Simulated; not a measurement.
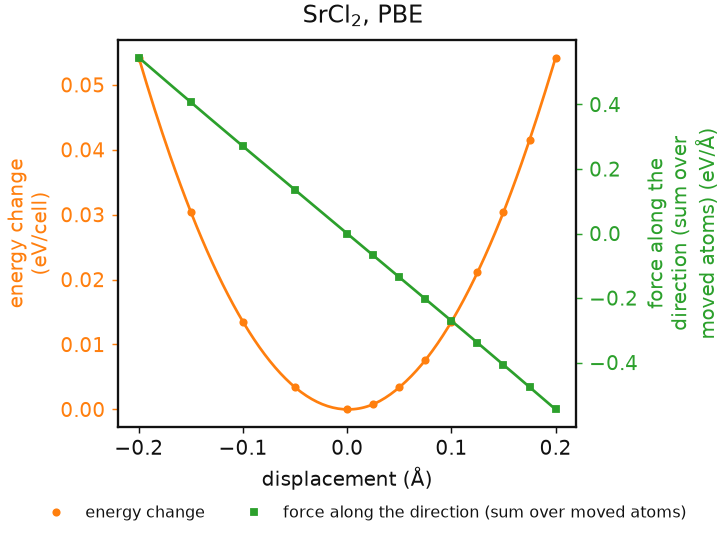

The picture above shows the energy change and force along the direction (sum over moved atoms) against displacement for SrCl₂, space group Fm-3m (No. 225).

Starting cell:
```
CELL_PARAMETERS angstrom
0.00000 3.48550 3.48550
3.48550 0.00000 3.48550
3.48550 3.48550 0.00000
ATOMIC_POSITIONS crystal
Sr 0.00000 0.00000 0.00000
Cl 0.25000 0.25000 0.25000
Cl 0.75000 0.75000 0.75000
```

Calculation: all atoms of one element of a crystal moved along a line, all else fixed, by plane-wave density functional theory with PAW datasets, free energies less that of the undisturbed cell; scalar-relativistic. Level: PBE, no spin polarisation.

| setting | value |
| --- | --- |
| wave cutoff | 420 eV |
| k mesh | 6×6×6 |
| occupations | Gaussian |
| smearing width | 0.05 eV |
| k shift | (0, 0, 0) (mesh steps) |
| start | as given |
| moved element | Cl |
| direction | (1, 0, 0) (Cartesian unit vector) |

The points at displacement −0.15, −0.05, 0.1 and 0.2 follow from computed ones by symmetry.

Q: Is the given structure stable along this path?

A: Yes: the energy rises on both sides of the starting structure, which is therefore a minimum along this path.

Q: How does the force along the direction (sum over moved atoms) vary with displacement?

A: It falls from 0.55 eV/Å at displacement −0.200 Å to −0.55 eV/Å at 0.200 Å, and changes sign near 0.000 Å.

Limits of the calculation: reference crystal is not relaxed.

Timing: 9 of the runs behind this (PBE single point; inputs of 3 atoms) needed 1.1 to 5.1 s of wall time each (median 4.7 s), on one thread of Intel Xeon 6975P-C (Granite Rapids), where recorded. Launch command of the longest: `dft run input.yaml --threads 1 --pin off --max-ram 1228MiB --backend cpu --events-out ev --progress --plain --runs-dir out`. Some hosts were shared, and the program was a development build.
